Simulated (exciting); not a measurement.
# V (P6_3/mmc) in exciting: reference runs

Aim: a first look at V with PBEsol, on the cell as given.

All numbers are computed with exciting sodium; they aren't measurements. Logs are shortened: lines on timing, memory, paths and dates and some standing lists are left out, and cuts for length are marked.

## 1. Starting point

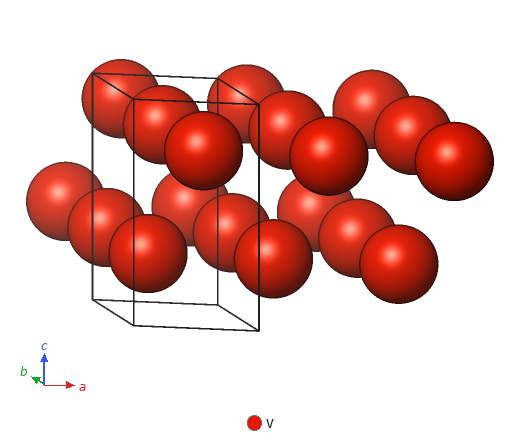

The structure, seen slightly off an axis (vanadium red).

This isn't the form of V at room conditions, which is bcc.

## 2. Single point, PBEsol, collinear spin, ferromagnetic start

Contents of input.xml:

```xml
<input>
  <title>V</title>
  <structure speciespath="./" tshift="false">
    <crystal scale="1">
      <basevect>0.000000000000 4.921402602081 0.000000000000</basevect>
      <basevect>-4.262059675532 -2.460701300946 0.000000000000</basevect>
      <basevect>0.000000000000 0.000000000000 8.925811434585</basevect>
    </crystal>
    <species speciesfile="V.xml" rmt="2">
      <atom coord="0.333333333300 0.666666666700 0.250000000000" bfcmt="0 0 -8"/>
      <atom coord="0.666666666700 0.333333333300 0.750000000000" bfcmt="0 0 -8"/>
    </species>
  </structure>
  <groundstate do="fromscratch" ngridk="12 12 6" rgkmax="9" gmaxvr="14" lmaxapw="10" lmaxmat="10" lmaxvr="8" xctype="GGA_PBE_SOL" stype="Fermi Dirac" swidth="0.00183747" nempty="28" ValenceRelativity="iora*" epsengy="1e-05" epspot="1e-05" maxscl="90" tforce="true" outputlevel="normal">
    <spin reducebf="0.5"/>
  </groundstate>
</input>
```

Potentials or basis: all-electron LAPW+lo, shipped species files, valence relativity iora*.

Run with:

```console
OMP_NUM_THREADS=1 exciting_smp
```

INFO.OUT:

```text
================================================================================
EXCITING SODIUM started
[... 10 lines left out ...]

 Lattice vectors (cartesian) :
      0.0000000000      4.9214026021      0.0000000000
     -4.2620596755     -2.4607013009      0.0000000000
      0.0000000000      0.0000000000      8.9258114346

 Reciprocal lattice vectors (cartesian) :
     -0.7371066791      1.2767062188      0.0000000000
     -1.4742133582      0.0000000000      0.0000000000
      0.0000000000     -0.0000000000      0.7039343541

 Unit cell volume                           :     187.2216759214
 Brillouin zone volume                      :       1.3249011484

 Species :    1 (V)
     parameters loaded from                 :    V.xml
     name                                   :    vanadium
     nuclear charge                         :     -23.00000000
     electronic charge                      :      23.00000000
     atomic mass                            :   92860.67376000
     muffin-tin radius                      :       2.00000000
     # of radial points in muffin-tin       :     350

     atomic positions (lattice) :
       1 :   0.33333333  0.66666667  0.25000000
       2 :   0.66666667  0.33333333  0.75000000

     magnetic fields (cartesian) :
       1 :   0.00000000  0.00000000 -8.00000000
       2 :   0.00000000  0.00000000 -8.00000000

 Total number of atoms per unit cell        :       2

 Spin treatment                             :    spin-polarised
 Global magnetic field (cartesian) :        0.00000000   0.00000000   0.00000000
 collinear magnetisation in z-direction

 Number of Bravais lattice symmetries       :      24
 Number of crystal symmetries               :      12

 k-point grid                               :      12   12    6
 Total number of k-points                   :     100
 k-point set is reduced with crystal symmetries

 R^MT_min * |G+k|_max (rgkmax)              :       9.00000000
 Species with R^MT_min                      :       1 (V)
 Maximum |G+k| for APW functions            :       4.50000000
 Maximum |G| for potential and density      :      14.00000000

 G-vector grid sizes                        :      24    24    40
 Total number of G-vectors                  :    8631

 Maximum angular momentum used for
     APW functions                          :      10
     computing H and O matrix elements      :      10
     potential and density                  :       8
     inner part of muffin-tin               :       2

 Total nuclear charge                       :     -46.00000000
 Total electronic charge                    :      46.00000000
 Total core charge                          :      20.00000000
 Total valence charge                       :      26.00000000

 Number of empty states                     :      28
 Total number of valence states             :      84

 Maximum Hamiltonian size                   :     339
 Maximum number of plane-waves              :     313
 Total number of local-orbitals             :      26

 Exchange-correlation type                  :      22
[... 23 lines left out ...]
+ SCF iteration number :    1                                                  +
++++++++++++++++++++++++++++++++++++++++++++++++++++++++++++++++++++++++++++++++
 Total energy                               :     -1889.79284700
 _______________________________________________________________
 Fermi energy                               :         0.41575008
 Kinetic energy                             :      1919.38975417
 Coulomb energy                             :     -3720.69095446
 Exchange energy                            :       -86.15169875
 Correlation energy                         :        -2.33994796
 No external B-field energy in total energy

 DOS at Fermi energy (states/Ha/cell)       :        73.58800956

 Electron charges :
     core                                   :        20.00000000
     core leakage                           :         0.00000003
     valence                                :        26.00000000
     interstitial                           :         4.93987548
     charge in muffin-tin spheres :
                  atom     1     V          :        20.53006226
                  atom     2     V          :        20.53006226
     total charge in muffin-tins            :        41.06012452
     total charge                           :        46.00000000

 Moments :
     interstitial                           :         0.40491463
     moment in muffin-tin spheres :
                  atom     1     V          :         0.70119956
                  atom     2     V          :         0.70119956
     total moment in muffin-tins            :         1.40239912
     total moment                           :         1.80731375

++++++++++++++++++++++++++++++++++++++++++++++++++++++++++++++++++++++++++++++++
+ SCF iteration number :    2                                                  +
++++++++++++++++++++++++++++++++++++++++++++++++++++++++++++++++++++++++++++++++
 Total energy                               :     -1894.46077765
 _______________________________________________________________
 Fermi energy                               :         0.40143670
 Kinetic energy                             :      1917.18588086
 Coulomb energy                             :     -3722.95123542
 Exchange energy                            :       -86.35403731
 Correlation energy                         :        -2.34138578
 No external B-field energy in total energy
[... 521 lines left out ...]
++++++++++++++++++++++++++++++++++++++++++++++++++++++++++++++++++++++++++++++++
+ SCF iteration number :   16                                                  +
++++++++++++++++++++++++++++++++++++++++++++++++++++++++++++++++++++++++++++++++
 Total energy                               :     -1896.63374463
 _______________________________________________________________
 Fermi energy                               :         0.39676887
 Kinetic energy                             :      1916.08156820
 Coulomb energy                             :     -3723.91375644
 Exchange energy                            :       -86.45890598
 Correlation energy                         :        -2.34265040
 No external B-field energy in total energy

 DOS at Fermi energy (states/Ha/cell)       :        82.27801254

 Electron charges :
     core                                   :        20.00000000
     core leakage                           :         0.00000003
     valence                                :        26.00000000
     interstitial                           :         4.62437995
     charge in muffin-tin spheres :
                  atom     1     V          :        20.68781003
                  atom     2     V          :        20.68781003
     total charge in muffin-tins            :        41.37562005
     total charge                           :        46.00000000

 Moments :
     interstitial                           :         0.00003111
     moment in muffin-tin spheres :
                  atom     1     V          :         0.00005533
                  atom     2     V          :         0.00005533
     total moment in muffin-tins            :         0.00011066
     total moment                           :         0.00014177

 RMS change in effective potential (target) :  0.390224E-07  ( 0.100000E-04)
 Absolute change in total energy   (target) :  0.600326E-06  ( 0.100000E-04)
 Charge distance                   (target) :  0.351539E-07  ( 0.100000E-04)
 Abs. change in max-nonIBS-force   (target) :  0.199074E-07  ( 0.500000E-04)

++++++++++++++++++++++++++++++++++++++++++++++++++++++++++++++++++++++++++++++++
| Convergency criteria checked for the last 2 iterations                       +
| Convergence targets achieved. Performing final SCF iteration                 +
++++++++++++++++++++++++++++++++++++++++++++++++++++++++++++++++++++++++++++++++
 Total energy                               :     -1896.63374839
 _______________________________________________________________
 Fermi energy                               :         0.39676886
 Kinetic energy                             :      1916.08156702
 Coulomb energy                             :     -3723.91375878
 Exchange energy                            :       -86.45890621
 Correlation energy                         :        -2.34265041
 No external B-field energy in total energy

 DOS at Fermi energy (states/Ha/cell)       :        82.27795886

 Electron charges :
     core                                   :        20.00000000
     core leakage                           :         0.00000003
     valence                                :        26.00000000
     interstitial                           :         4.62437977
     charge in muffin-tin spheres :
                  atom     1     V          :        20.68781011
                  atom     2     V          :        20.68781011
     total charge in muffin-tins            :        41.37562023
     total charge                           :        46.00000000

 Moments :
     interstitial                           :         0.00001657
     moment in muffin-tin spheres :
                  atom     1     V          :         0.00002911
                  atom     2     V          :         0.00002911
     total moment in muffin-tins            :         0.00005822
     total moment                           :         0.00007478

++++++++++++++++++++++++++++++++++++++++++++++++++++++++++++++++++++++++++++++++
+ Self-consistent loop stopped                                                 +
++++++++++++++++++++++++++++++++++++++++++++++++++++++++++++++++++++++++++++++++
 STATE.OUT is written

--------------------------------------------------------------------------------
- Writing atomic positions and forces                                          -
--------------------------------------------------------------------------------

 Atomic positions (lattice) :
 atom     1   V  :     0.33333333    0.66666667    0.25000000
 atom     2   V  :     0.66666667    0.33333333    0.75000000

 Total atomic forces including IBS (cartesian) :
 atom     1   V  :     0.00000000    0.00000000    0.00000141
 atom     2   V  :    -0.00000000    0.00000000   -0.00000141

 Atomic force components including IBS (cartesian) :
 atom     1   V  :     0.00000000   -0.00000000    0.00000066   HF force
                 :    -0.00000000    0.00000000    0.00000074   core correction
                 :    -0.00000000    0.00000000   -0.00000000   IBS correction
 atom     2   V  :    -0.00000000    0.00000000   -0.00000066   HF force
                 :     0.00000000   -0.00000000   -0.00000074   core correction
                 :     0.00000000   -0.00000000    0.00000000   IBS correction

********************************************************************************
* Groundstate module stopped                                                   *
********************************************************************************

--------------------------------------------------------------------------------
- CAUTION! Warnings have been written in file WARNING.OUT !                    -
--------------------------------------------------------------------------------
================================================================================
| EXCITING SODIUM stopped                                                      =
================================================================================
```

Run time: 3 min. Hardware: 1 thread of Intel Xeon 6975P-C (Granite Rapids), shared host; peak memory 0.16 GiB.

What came out:

- Free energy: -51610.0592 eV
- Band gap on the k mesh: none (metal or under the smearing width)
- Net moment: 0.00 μB per cell
- All electrons inside the program's atomic spheres: V 20.69 (radii V 2.0 bohr)

Levels at points of the mesh, in eV from the Fermi level:
Spin up:
| k point | band 9 | band 10 | band 11 | band 12 | band 13 | band 14 | band 15 | band 16 | band 17 | band 18 |
| --- | --- | --- | --- | --- | --- | --- | --- | --- | --- | --- |
| (0.00, 0.00, 0.00) | -6.87 | -3.45 | -0.58 | -0.23 | 0.33 | 0.33 | 0.65 | 0.65 | 1.83 | 1.83 |
| (0.50, 0.00, 0.00) | -2.94 | -2.86 | -2.72 | -0.37 | -0.18 | 0.31 | 0.61 | 2.96 | 3.54 | 3.66 |
| (0.00, 0.00, 0.50) | -5.10 | -5.10 | -1.02 | -1.02 | 0.37 | 0.37 | 0.37 | 0.37 | 2.51 | 2.51 |
| (0.50, 0.00, 0.50) | -3.26 | -3.26 | -1.80 | -1.80 | 1.63 | 1.63 | 1.65 | 1.65 | 3.61 | 3.61 |
Spin down:
```csv
k point,band 9,band 10,band 11,band 12,band 13,band 14,band 15,band 16,band 17,band 18
"(0.00, 0.00, 0.00)",-6.87,-3.45,-0.58,-0.23,0.33,0.33,0.65,0.65,1.83,1.83
"(0.50, 0.00, 0.00)",-2.94,-2.86,-2.72,-0.37,-0.18,0.31,0.61,2.96,3.54,3.66
"(0.00, 0.00, 0.50)",-5.10,-5.10,-1.02,-1.02,0.37,0.37,0.37,0.37,2.51,2.51
"(0.50, 0.00, 0.50)",-3.26,-3.26,-1.80,-1.80,1.63,1.63,1.65,1.65,3.61,3.61
```

Caveat: the log's total energy holds no entropy term; the free energy is that total less TS from the occupations; the starting moments collapsed, and a magnetic state may lie lower.
